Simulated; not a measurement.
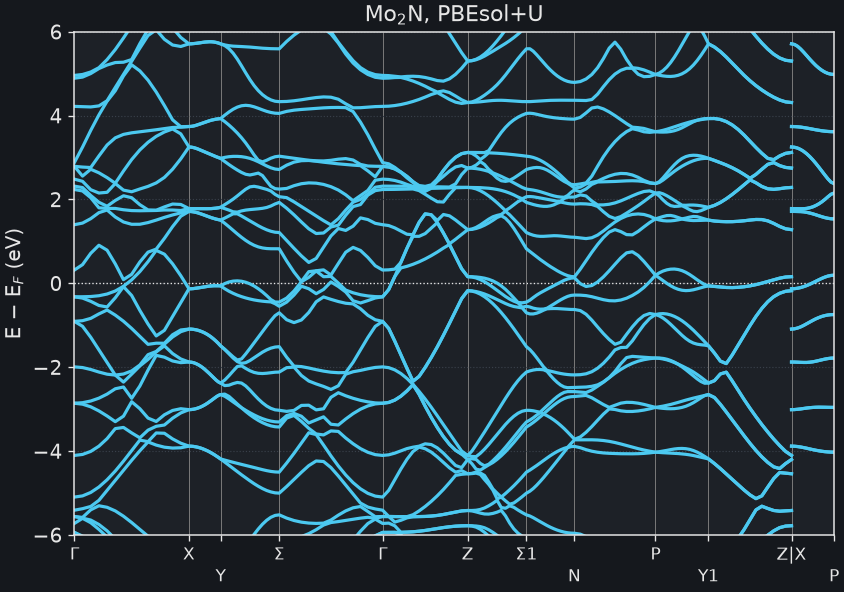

Band structure. Energies are counted from the Fermi level.

What lattice type does the k path imply?

A body-centred tetragonal lattice: the path Γ–X–Y–Σ–Γ–Z–Σ1–N–P–Y1–Z|X–P runs through the special points of its Brillouin zone.

Calculation on Mo$_{2}$N, space group I4_1/amd, 6 atoms in the primitive cell; a = 4.200 Å, c = 8.000 Å (tetragonal axes).

Level of theory: PBEsol, Mo d U = 7 eV, built-in PAW, no spin polarisation, no spin-orbit coupling, 9×9×9 k mesh, 420 eV cutoff, Fermi-Dirac smearing of 0.05 eV.

Does this material conduct, going by its bands?

A metal: bands cross the Fermi level along this path.

Which levels at Γ lie nearest to the Fermi level?

At Γ the nearest levels lie 0.32 eV below and 0.32 eV above the Fermi level.

The PAW data sets were made with another functional. The cell is at 8 GPa in this functional. Bands are joined in order of energy, so crossings between the computed points show as kinks or gaps. In reduced coordinates of the cell that was run, X is (0, 0, 0.5), Y is (−0.138, 0.138, 0.5), Σ is (−0.319, 0.319, 0.319), Z is (0.5, 0.5, −0.5), Σ1 is (0.319, 0.681, −0.319), N is (0, 0.5, 0), P is (0.25, 0.25, 0.25) and Y1 is (0.5, 0.5, −0.138).

The PBEsol+U band structure behind this (6 atoms in its input) took 24 s on 2 threads of Arm Neoverse V1, with a peak memory of 0.81 GiB. The command was `dft run input.yaml --threads 2 --pin off --max-ram 5632MiB --backend cpu --events-out ev --progress --plain --runs-dir out`. The host was shared with other jobs. The program was a development build.
